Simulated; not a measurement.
Read the following structure.

```
CELL_PARAMETERS angstrom
3.89863 0.00000 0.00000
0.00000 3.89863 0.00000
0.00000 0.00000 3.89863
ATOMIC_POSITIONS crystal
Ir 0.00000 0.00000 0.00000
Ir 0.00000 0.50000 0.50000
Ir 0.50000 0.00000 0.50000
Ir 0.50000 0.50000 0.00000
```

Q: Before looking at a picture, describe the arrangement of atoms.

A: The element is iridium. Its lattice is face-centred cubic, its space group Fm-3m (No. 225). In terms of structure types, this is face-centred cubic (Cu type). The cell holds four atoms. Around each Ir lie twelve Ir in a cuboctahedral arrangement at 2.76 Å. The bonds build a three-dimensional framework.

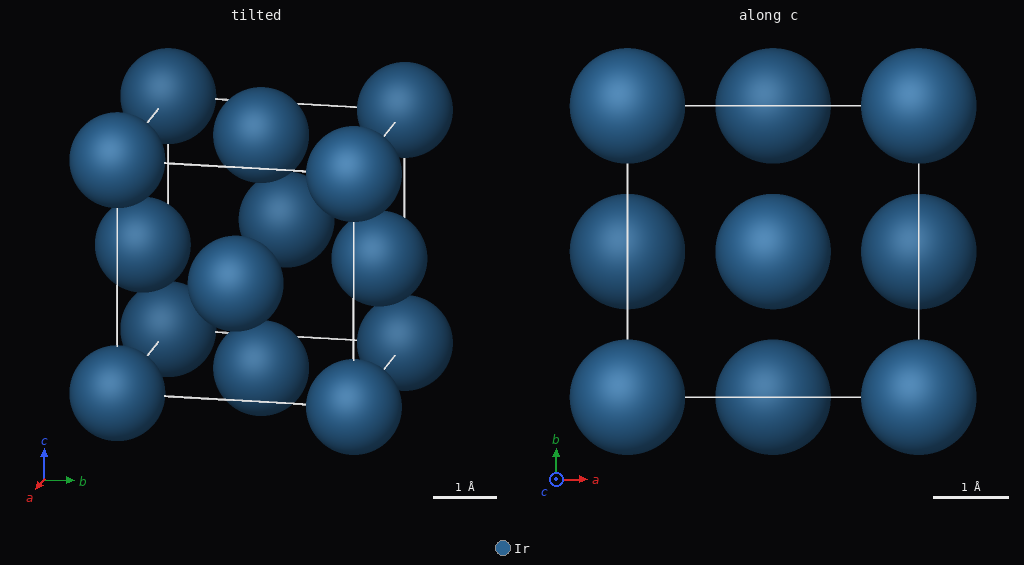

The figure gives a spheres-only picture of the atoms, viewed slightly off an axis and along the c axis. The edges of the conventional unit cell are marked.

The starting point was a structure based on an entry of the Crystallography Open Database. The cell was then strained or its atoms displaced on purpose. It was the input of a calculation with the program.

At this level of theory the cell isn't at rest (stretched, at -6 GPa), so its distances can differ from those at equilibrium, the more so the softer the solid.

Timing: the PBE single point behind this took 1.5 s of wall time on one thread of Intel Xeon 6975P-C (Granite Rapids), with a peak memory of 0.38 GiB. The command was `dft run input.yaml --threads 1 --pin off --max-ram 3072MiB --backend cpu --events-out ev --progress --plain --runs-dir out`. The host was shared, and the program was a development build.
